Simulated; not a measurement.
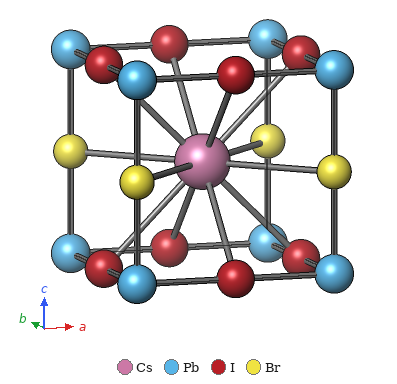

Shown here is a ball-and-stick view of the crystal, taken slightly off an axis. Lines trace the edges of the conventional unit cell.

Unit-cell dimensions: a = 6.274 Å, b = 6.274 Å, c = 6.225 Å, α = 90.00°, β = 90.00°, γ = 90.00°.

Formula?

Answer. CsPbI₂Br. The cell holds 1 Cs, 1 Pb, 2 I, 1 Br, counting shared atoms by their share.

What space-group symmetry does the structure have?

Answer. P4/mmm (No. 123), with Cs on 1d, Pb on 1a, I on 2f and Br on 1b.

How do the bonded atoms link up through the crystal?

Answer. The bonds build a three-dimensional framework.

It derives from a structure listed in the Materials Project. The cell was then strained or its atoms displaced on purpose. It was run through an electronic-structure code as a DFT input.

The PBE single point behind this (5 atoms in its input) took 37 s of wall time on one thread (processor not recorded). The program was a development build.
